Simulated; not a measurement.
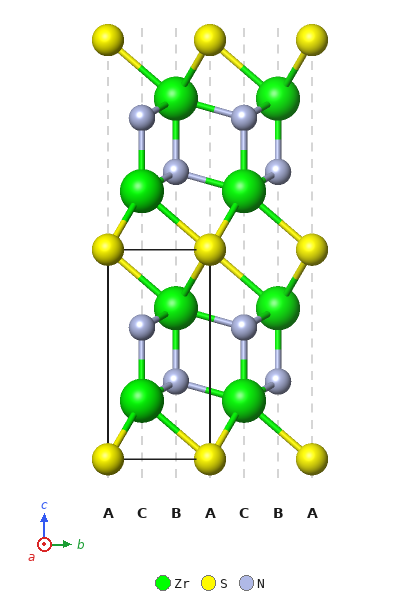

The picture looks along a close-packed row of the hexagonal mesh; c points upwards. The dashed lines mark the three columns A (0, 0), B (1/3, 2/3) and C (2/3, 1/3). The sequence starts with the first layer at or above the cell's origin.

Zr₂SN₂: a calculation's input that goes back to an entry of the Crystallography Open Database (an earlier step may have relaxed or displaced it).

List the layers of one repeat.

S(A) – Zr(C) – N(B) – N(C) – Zr(B) (five layers in 6.41 Å).

Heights of the layers:

```
layer  atoms (column)  height (Å)  to next (Å)
    1            S(A)        0.00         1.79
    2           Zr(C)        1.79         0.59
    3            N(B)        2.38         1.65
    4            N(C)        4.03         0.59
    5           Zr(B)        4.62         1.79
```

The PBE single point behind this (5 atoms in its input) took 5.2 s on one thread (processor not recorded). The program was a development build.
